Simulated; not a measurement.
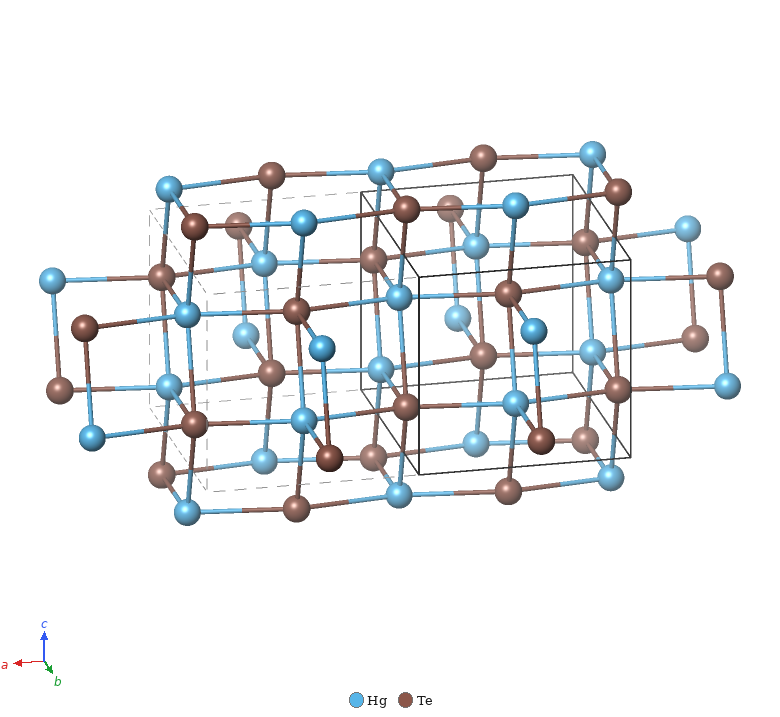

HgTe (space group Cmcm, No. 63). Coordinates: the input geometry of an electronic-structure calculation (not necessarily at equilibrium).

Bonds are taken as Hg–Te below 3.4 Å; no other contact counts. The graph is simplified in the usual way: terminal and isolated atoms are pruned, two-connected atoms become edges.

> What kind of net remains, and which atoms are its nodes?

A uninodal 5-connected, three-periodic net: Hg and Te are 5-connected nodes.

> Which named net is it?

It is the bnn net, known from eclipsed honeycomb layers linked along c.

> Is the net interpenetrated?

It is a single net, without interpenetration.

> Give the first ten terms of the coordination sequence (nodes one, two, three … edges away).

Hg and Te: 5, 14, 29, 50, 77, 110, 149, 194, 245, 302.

The simplified net, drawn on the atoms' positions. Nodes are coloured by element. Short stubs are edges that leave the cut-out.

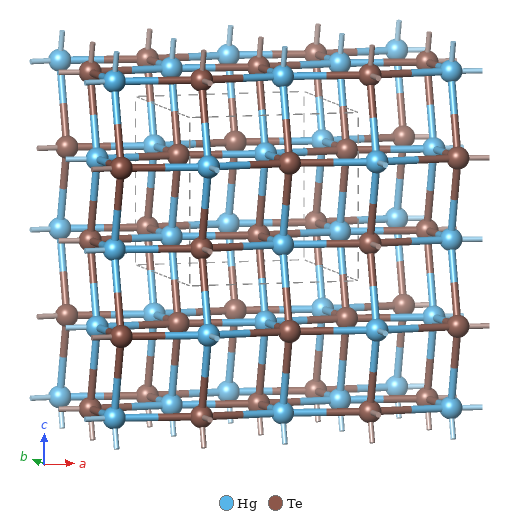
